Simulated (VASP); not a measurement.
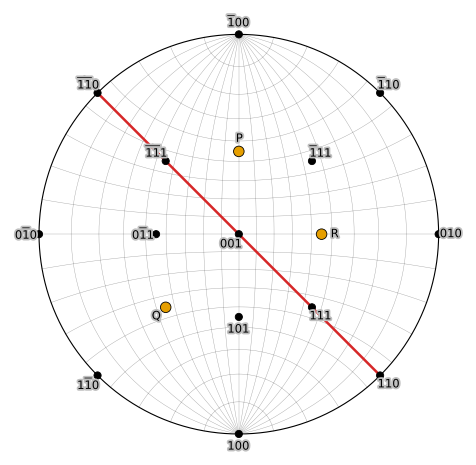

Stereographic projection of plane normals (upper hemisphere) centred on (0 0 1). Crystal: InAs, the end point of a relaxation with VASP 6.6.1, VASP Kohn-Sham DFT of a periodic cell, PBEsol0, VASP PAW PBE potentials, recommended. All values are computed from the atomic coordinates in the standard setting (tolerance 0.002 Å).

a = 6.039 Å, b = 6.039 Å, c = 6.039 Å, α = 90.00°, β = 90.00°, γ = 90.00°.

Q: Index the poles marked P, Q, R.

A: P is (−1 0 1), 45.0° from the centre; Q is (1 −1 1), 54.7° from the centre; R is (0 1 1), 45.0° from the centre.

Q: Which zone does the coloured great circle trace?

A: The zone [1 −1 0]: its poles satisfy h − k = 0.

Q: What is the angle between the normals of (0 −1 1) and (−1 0 1), and what are their d_hkl = 1/|g|?

A: 60.0°; d = 4.270 Å and 4.270 Å.

Cost: the PBEsol0 cell relaxation behind this (2 atoms in its input) took 6.7 min on one MPI rank of Intel Xeon 6975P-C (Granite Rapids). Launch command: `mpirun -np 1 vasp_std > vasp.out`. The host was shared with other jobs.
